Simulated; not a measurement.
# Geometry relaxation, with input and output: Ti16Si (part 2 of 2)

Continued. System: Ti16Si (slab, 17 atoms in the cell). Method: DFT PBE, scalar-relativistic, plane waves, PAW, PAW set soft_1, no spin polarisation; cutoff 420 eV, 6×6×1 k-mesh, Gaussian smearing of 0.1 eV. The structure derives from an entry of the Crystallography Open Database. The input holds or restrains some coordinates.

Geometry of the input (Å; fractional positions):
```
5.8763  0.0000  0.0000
-2.9382  5.0890  0.0000
0.0000  0.0000  22.4042
Ti 0.3333  0.1667  0.1785
Ti 0.3333  0.6667  0.1785
Ti 0.8333  0.1667  0.1785
Ti 0.8333  0.6667  0.1785
Ti 0.1667  0.3333  0.2823
Ti 0.1667  0.8333  0.2823
Ti 0.6667  0.3333  0.2823
Ti 0.6667  0.8333  0.2823
Ti 0.3333  0.1667  0.3902
Ti 0.3333  0.6667  0.3902
Ti 0.8333  0.1667  0.3902
Ti 0.8333  0.6667  0.3902
Ti 0.1667  0.3333  0.4867
Ti 0.1667  0.8333  0.4867
Ti 0.6667  0.3333  0.4867
Ti 0.6667  0.8333  0.4867
Si 0.2500  0.6667  0.5749
```

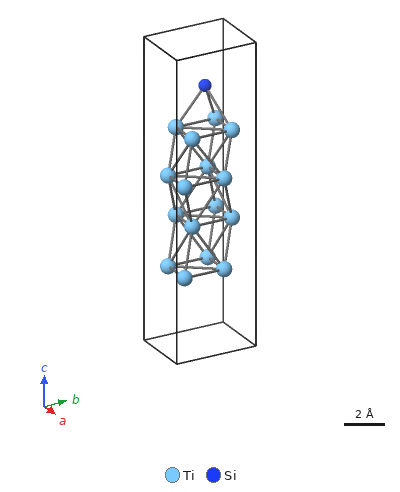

The geometry at step 2 of the log (ball-and-stick view of the cell of the calculation, with the vacuum cut short, seen slightly off an axis).

Output, continued:
```
  k-point 0: bands = ["-53.7787", "-53.7700", "-53.6945", "-53.6937", "-53.6926", "-53.6452", "-53.5785", "-53.5432", "-53.5091", "-53.5046", "-53.5001", "-53.4869", "-53.4390", "-53.4363", "-53.4303", "-53.3053", "-30.3178", "-30.2266", "-30.2219", "-30.2187", "-30.2156", "-30.2058", "-30.1708", "-30.1676", "-30.1532", "-30.1476", "-30.1287", "-30.0920", "-30.0857", "-30.0409", "-29.9492", "-29.9482", "-29.9422", "-29.8884", "-29.8536", "-29.8465", "-29.8456", "-29.8449", "-29.8240", "-29.8050", "-29.7842", "-29.7706", "-29.7370", "-29.7329", "-29.7319", "-29.7270", "-29.7137", "-29.6808", "-29.6718", "-29.6697", "-29.6652", "-29.6576", "-29.6404", "-29.6182", "-29.5924", "-29.5896", "-29.5657", "-29.5637", "-29.5595", "-29.5213", "-29.5211", "-29.4980", "-29.4671", "-29.4304", "-3.6701", "-2.4776", "-1.4237", "-0.2219", "0.4082", "0.6481", "0.6597", "0.6737", "0.7628", "0.7707", "0.8227", "0.9977", "1.0204", "1.0270", "1.1270", "1.1418", "1.1694", "1.6107", "1.7145", "1.7614", "2.0269", "2.0438", "2.0553", "2.3251", "2.3758", "2.4020", "2.6796", "2.7703", "2.8971", "2.9947", "3.3454", "3.3965", "3.4154", "3.4600", "3.6301", "3.8040", "3.8191", "3.8345", "3.8377", "3.8635", "3.8726", "3.8789", "3.9898", "3.9959", "4.0183", "4.0929", "4.1170", "4.1903", "4.2335", "4.2414", "4.2501", "4.2733", "4.2856", "4.3721"]
  k-point 1: bands = ["-53.7773", "-53.7650", "-53.6989", "-53.6940", "-53.6931", "-53.6450", "-53.5741", "-53.5433", "-53.5120", "-53.5057", "-53.5011", "-53.4844", "-53.4421", "-53.4360", "-53.4310", "-53.3054", "-30.3118", "-30.2131", "-30.2061", "-30.2011", "-30.1945", "-30.1843", "-30.1601", "-30.1516", "-30.1413", "-30.1369", "-30.1217", "-30.0806", "-30.0711", "-30.0267", "-29.9432", "-29.9422", "-29.9354", "-29.8839", "-29.8706", "-29.8656", "-29.8518", "-29.8380", "-29.8282", "-29.8230", "-29.7870", "-29.7704", "-29.7579", "-29.7490", "-29.7399", "-29.7217", "-29.7145", "-29.6944", "-29.6905", "-29.6704", "-29.6638", "-29.6536", "-29.6389", "-29.6172", "-29.6080", "-29.5926", "-29.5911", "-29.5722", "-29.5676", "-29.5387", "-29.5151", "-29.5043", "-29.4826", "-29.4394", "-3.6102", "-2.3059", "-1.2703", "-0.0778", "0.4606", "0.5546", "0.6959", "0.7241", "0.7373", "0.8551", "0.9070", "0.9843", "1.0810", "1.1009", "1.2695", "1.3192", "1.3408", "1.6643", "1.7785", "1.8283", "2.0307", "2.1100", "2.1304", "2.2730", "2.3677", "2.4162", "2.6685", "2.7565", "2.9102", "2.9461", "3.2446", "3.3181", "3.3531", "3.3655", "3.5168", "3.6356", "3.6585", "3.7134", "3.7338", "3.8023", "3.8985", "3.9325", "3.9658", "3.9727", "3.9882", "3.9984", "4.0302", "4.0531", "4.1027", "4.1318", "4.1501", "4.1850", "4.2682", "4.2979"]
  k-point 2: bands = ["-53.7745", "-53.7511", "-53.7129", "-53.6941", "-53.6932", "-53.6447", "-53.5620", "-53.5434", "-53.5238", "-53.5064", "-53.5018", "-53.4774", "-53.4504", "-53.4358", "-53.4317", "-53.3057", "-30.2994", "-30.1899", "-30.1665", "-30.1606", "-30.1541", "-30.1432", "-30.1334", "-30.1221", "-30.1129", "-30.1005", "-30.0884", "-30.0660", "-30.0266", "-29.9911", "-29.9462", "-29.9412", "-29.9130", "-29.9025", "-29.8954", "-29.8904", "-29.8741", "-29.8505", "-29.8266", "-29.8184", "-29.8174", "-29.7864", "-29.7789", "-29.7608", "-29.7487", "-29.7440", "-29.7313", "-29.7113", "-29.7077", "-29.6818", "-29.6768", "-29.6622", "-29.6504", "-29.6386", "-29.6258", "-29.6149", "-29.6002", "-29.5927", "-29.5816", "-29.5694", "-29.5295", "-29.5186", "-29.4970", "-29.4515", "-3.4906", "-1.8062", "-0.8388", "-0.1889", "0.2648", "0.4321", "0.8799", "0.8897", "0.9487", "1.0489", "1.0839", "1.1235", "1.3107", "1.3377", "1.4770", "1.6514", "1.6999", "1.7964", "1.9381", "2.0094", "2.0933", "2.1576", "2.2872", "2.3549", "2.3794", "2.4252", "2.5830", "2.6134", "2.7718", "2.8417", "2.9476", "3.1184", "3.1530", "3.1618", "3.2014", "3.3300", "3.3746", "3.4060", "3.4650", "3.5446", "3.5950", "3.6147", "3.6453", "3.7056", "3.8316", "3.8742", "3.8835", "3.8970", "3.9314", "3.9839", "4.0349", "4.1142", "4.1641", "4.2586"]
  k-point 19: bands = ["-53.7723", "-53.7328", "-53.7312", "-53.6945", "-53.6928", "-53.6476", "-53.5462", "-53.5456", "-53.5337", "-53.5085", "-53.5007", "-53.4750", "-53.4524", "-53.4376", "-53.4325", "-53.3060", "-30.2924", "-30.1639", "-30.1579", "-30.1432", "-30.1361", "-30.1346", "-30.1103", "-30.1043", "-30.0841", "-30.0618", "-30.0503", "-30.0188", "-30.0012", "-29.9890", "-29.9743", "-29.9734", "-29.9631", "-29.9264", "-29.9034", "-29.8852", "-29.8637", "-29.8512", "-29.8224", "-29.8126", "-29.7961", "-29.7903", "-29.7893", "-29.7787", "-29.7714", "-29.7673", "-29.7560", "-29.7311", "-29.7038", "-29.6855", "-29.6749", "-29.6671", "-29.6531", "-29.6447", "-29.6286", "-29.6255", "-29.6169", "-29.6094", "-29.5974", "-29.5781", "-29.5155", "-29.5125", "-29.4964", "-29.4908", "-3.4273", "-1.0801", "-1.0170", "-0.2967", "-0.1328", "0.7069", "0.9256", "0.9970", "1.0098", "1.2170", "1.2317", "1.4028", "1.4599", "1.4743", "1.4883", "1.7104", "1.9561", "2.0042", "2.0328", "2.1506", "2.2057", "2.2461", "2.2974", "2.3284", "2.3666", "2.5046", "2.5968", "2.6062", "2.6345", "2.6928", "2.7095", "2.8573", "2.8639", "2.9131", "3.0495", "3.1183", "3.1607", "3.2954", "3.3178", "3.3410", "3.3458", "3.4364", "3.5638", "3.6426", "3.6813", "3.7482", "3.8204", "3.8320", "3.8605", "3.8765", "4.0497", "4.1765", "4.1843", "4.2570"]
--- Relaxed structure (2 steps of the walk, 2 accepted, 0 SCFs on fresh bases) ---
  F+E_penalty+E_count = -40623.10833073 eV   max|allowed force component| = 9.006e-3 eV/Å
  atoms:
    - { symbol: Ti, position: [0.3333333333, 0.16666666669999997, 0.17853788839999998] }
    - { symbol: Ti, position: [0.33333333330000003, 0.6666666666999999, 0.17853788839999998] }
    - { symbol: Ti, position: [0.8333333333, 0.16666666669999997, 0.17853788839999998] }
    - { symbol: Ti, position: [0.8333333332999999, 0.6666666666999999, 0.17853788839999998] }
    - { symbol: Ti, position: [0.16666666669999997, 0.3333333332999999, 0.2823234229] }
    - { symbol: Ti, position: [0.16666666670000008, 0.8333333333, 0.2823234229] }
    - { symbol: Ti, position: [0.6666666667, 0.3333333332999999, 0.2823234229] }
    - { symbol: Ti, position: [0.6666666667000001, 0.8333333333, 0.2823234229] }
    - { symbol: Ti, position: [0.3333333333, 0.16666666669999997, 0.3901740009] }
    - { symbol: Ti, position: [0.33333333330000003, 0.6666666666999999, 0.3901740009] }
    - { symbol: Ti, position: [0.8333333333, 0.16666666669999997, 0.3901740009] }
    - { symbol: Ti, position: [0.8333333332999999, 0.6666666666999999, 0.3901740009] }
    - { symbol: Ti, position: [0.16666666669999997, 0.3333333332999999, 0.4867035708] }
    - { symbol: Ti, position: [0.16666666670000008, 0.8333333333, 0.4867035708] }
    - { symbol: Ti, position: [0.6666666667, 0.3333333332999999, 0.4867035708] }
    - { symbol: Ti, position: [0.6666666667000001, 0.8333333333, 0.4867035708] }
    - { symbol: Si, position: [0.25000000000000006, 0.6666666666999999, 0.574607942766043] }
```

Trajectory as extended XYZ (Å, eV, eV/Å), 2 frames, from step=1 to step=2:
```
17
Lattice="5.8763 0.0000 0.0000 -2.9382 5.0890 0.0000 0.0000 0.0000 22.4042" Properties=species:S:1:pos:R:3:forces:R:3 step=1 energy=-40623.10802
Ti    1.4691    0.8482    4.0000   -0.0109  -0.0071   0.5914
Ti    0.0000    3.3927    4.0000    0.0008  -0.0014   0.6028
Ti    4.4072    0.8482    4.0000    0.0058  -0.0003   0.5905
Ti    2.9382    3.3927    4.0000    0.0042   0.0098   0.5912
Ti    0.0000    1.6963    6.3252    0.0042  -0.0220  -0.5597
Ti   -1.4691    4.2409    6.3252   -0.0101   0.0124  -0.5177
Ti    2.9382    1.6963    6.3252    0.0107  -0.0076  -0.5845
Ti    1.4691    4.2409    6.3252    0.0103   0.0080  -0.5678
Ti    1.4691    0.8482    8.7415    0.0013   0.0170  -0.2582
Ti    0.0000    3.3927    8.7415    0.1498  -0.0228  -0.6100
Ti    4.4072    0.8482    8.7415   -0.0846   0.0189  -0.2083
Ti    2.9382    3.3927    8.7415   -0.0533  -0.0348  -0.2483
Ti    0.0000    1.6963   10.9042   -0.2449   0.4618   0.4610
Ti   -1.4691    4.2409   10.9042   -0.3055   0.1005  -0.8341
Ti    2.9382    1.6963   10.9042    0.2948   0.1101   0.8369
Ti    1.4691    4.2409   10.9042   -0.6839  -0.2948   0.7858
Si   -0.4897    3.3927   12.8811    0.9110  -0.3476  -0.0733
17
Lattice="5.8763 0.0000 0.0000 -2.9382 5.0890 0.0000 0.0000 0.0000 22.4042" Properties=species:S:1:pos:R:3:forces:R:3 step=2 energy=-40623.10833
Ti    1.4691    0.8482    4.0000   -0.0109  -0.0071   0.5917
Ti    0.0000    3.3927    4.0000    0.0008  -0.0015   0.6032
Ti    4.4072    0.8482    4.0000    0.0057  -0.0003   0.5908
Ti    2.9382    3.3927    4.0000    0.0042   0.0098   0.5915
Ti    0.0000    1.6963    6.3252    0.0044  -0.0217  -0.5590
Ti   -1.4691    4.2409    6.3252   -0.0098   0.0122  -0.5171
Ti    2.9382    1.6963    6.3252    0.0106  -0.0075  -0.5845
Ti    1.4691    4.2409    6.3252    0.0101   0.0077  -0.5671
Ti    1.4691    0.8482    8.7415    0.0020   0.0178  -0.2588
Ti    0.0000    3.3927    8.7415    0.1512  -0.0233  -0.6134
Ti    4.4072    0.8482    8.7415   -0.0854   0.0190  -0.2091
Ti    2.9382    3.3927    8.7415   -0.0541  -0.0356  -0.2491
Ti    0.0000    1.6963   10.9042   -0.2424   0.4512   0.4487
Ti   -1.4691    4.2409   10.9042   -0.3319   0.1221  -0.8793
Ti    2.9382    1.6963   10.9042    0.2958   0.1110   0.8373
Ti    1.4691    4.2409   10.9042   -0.6826  -0.2941   0.7828
Si   -0.4897    3.3927   12.8736    0.9324  -0.3598  -0.0090
```

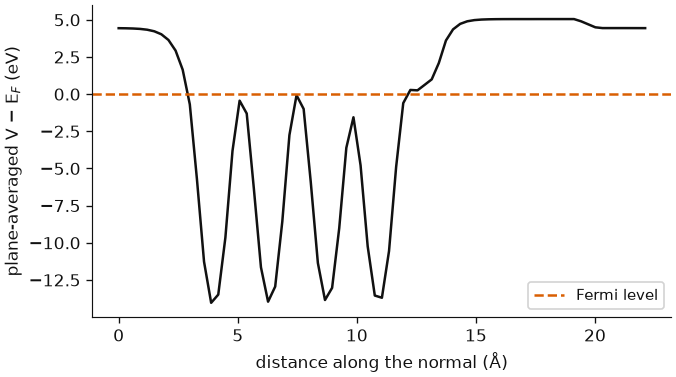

Plane average of the electrostatic potential energy of an electron across the cell, from the Fermi level. The vacuum level lies 5.05 eV above the Fermi level on the upper side and 4.44 eV on the lower.

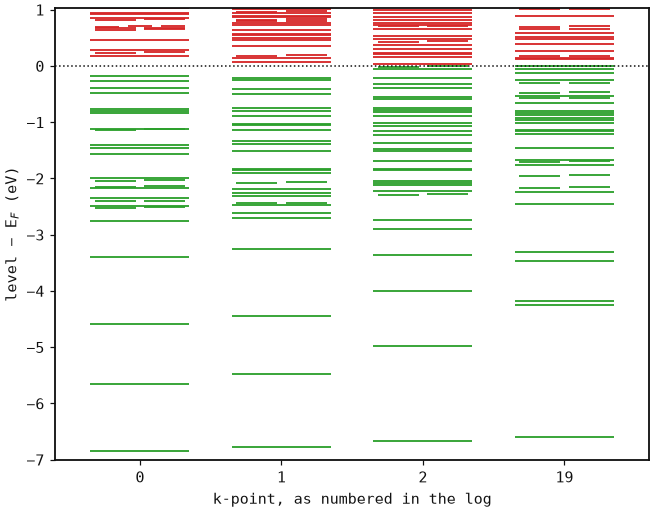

Kohn–Sham levels near the Fermi level (dotted) at the few k-points that the log prints; levels within 0.02 eV of each other stand side by side. The system is metallic on the full mesh.

Results in brief:

| quantity | value |
| --- | --- |
| outcome | converged under the restraints of the input |
| electrons treated | 196 |
| free energy | −40623.1083 eV |
| work function, top face | 5.05 eV |
| work function, bottom face | 4.44 eV |
| Fermi energy | 3.169 eV |
| gap on the k-point mesh | none (metallic) |
| final volume | 670.00 Å³ |
| work function (upper face) | 5.05 eV |
| largest force (length of the vector) at the end, held atoms and coordinates included | 1.080 eV/Å |
| hardware | 4 threads of Arm Neoverse V2, 24 GiB of memory available, shared host |
| wall time | 96 s (CPU time 6.3 min) |
| peak memory | 2.4 GiB |
